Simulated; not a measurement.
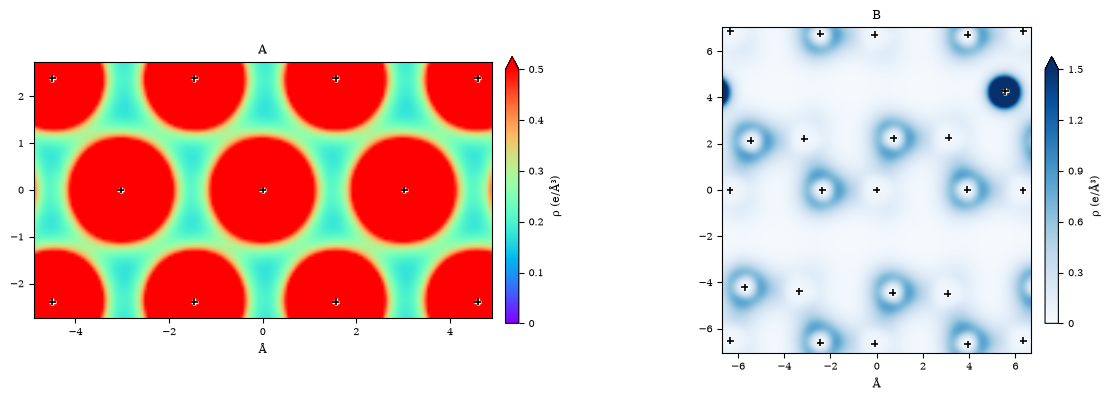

The valence electron density of 2 systems, each on a plane through atoms (crosses mark nuclei in the plane).

Theory: DFT PBEsol, scalar-relativistic, plane waves, PAW.

System 1: Al₁₆P₁₆F (cell charge −1, with a compensating background) (cell with a defect), the (110) plane of the calculation cell. 

```xyz
33
Lattice="3.8617 -6.6886 0.0000 -7.7234 0.0000 0.0000 0.0000 0.0000 -12.6793" Properties=species:S:1:pos:R:3 pbc="T T T"
Al   -1.9360   -1.1139   -6.3178
Al   -1.7123   -0.9534  -12.6061
Al   -0.0267   -4.4462   -6.3754
Al   -0.0394   -4.4389   -0.0265
Al   -5.7958   -1.1152   -6.2947
Al   -5.6706   -1.1876   -0.0432
Al   -3.8671   -4.4584   -6.3177
Al   -3.8942   -4.7315  -12.6066
Al    0.0080   -2.2346   -3.1740
Al   -0.0292   -2.2009   -9.5304
Al    1.8969   -5.5565   -3.2427
Al    1.9229   -5.5718   -9.4940
Al   -3.8296   -2.2503   -3.0216
Al   -3.9179   -2.1998   -9.4401
Al   -1.9244   -5.5820   -3.1740
Al   -1.9727   -5.5669   -9.5306
P    -1.9370   -1.1254   -3.9507
P    -2.0092   -1.1233  -10.2299
P    -0.0315   -4.4433   -4.0274
P    -0.0201   -4.4502  -10.3035
P    -5.7568   -1.1379   -3.9250
P    -5.8032   -1.1113  -10.3139
P    -3.8574   -4.4518   -3.9507
P    -3.8959   -4.3908  -10.2303
P     0.0658   -2.2531   -0.8280
P    -0.0007   -2.2105   -7.1411
P     1.8103   -5.5064   -0.9204
P     1.9170   -5.5681   -7.1113
P    -3.6813   -2.3355   -0.6626
P    -3.8737   -2.2248   -7.0774
P    -1.8799   -5.6227   -0.8280
P    -1.9499   -5.5864   -7.1413
F     3.6647   -6.5774  -11.9300
```

System 2: HgPd, the (11̄0) plane of the conventional cell. Space group Pmm2; changed on purpose from its base cell (all Hg atoms moved +0.050 Å, as atom 1 along Cartesian [0 1 0]).

```xyz
2
Lattice="3.0300 0.0000 0.0000 0.0000 0.0000 3.6920 0.0000 -3.0300 0.0000" Properties=species:S:1:pos:R:3 pbc="T T T"
Hg    0.0000   -2.9800    0.0000
Pd    1.5150   -1.5150    1.8460
```

> Which map belongs to which system?

Panel A is system 2, HgPd: the plane holds Hg and Pd. Hg–Pd (2.80 Å): ρ is about 0.3 e/Å³ halfway. Panel B is system 1, Al₁₆P₁₆F: the plane holds Al, P and F. Al–P (2.32 Å): ρ is about 0.55 e/Å³ halfway.

Wall time of the runs: PBEsol single point (2 atoms), 64 s on one thread of Arm Neoverse V1; PBEsol relaxation (33 atoms), 1.7 min on 4 threads of Intel Xeon Platinum 8488C (Sapphire Rapids). Launch command of the longer: `dft run input.yaml --threads 4 --pin off --max-ram 8192MiB --backend cpu --events-out ev --progress --plain --runs-dir out`. This isn't a like-for-like benchmark. The hosts were shared, and the program was a development build.
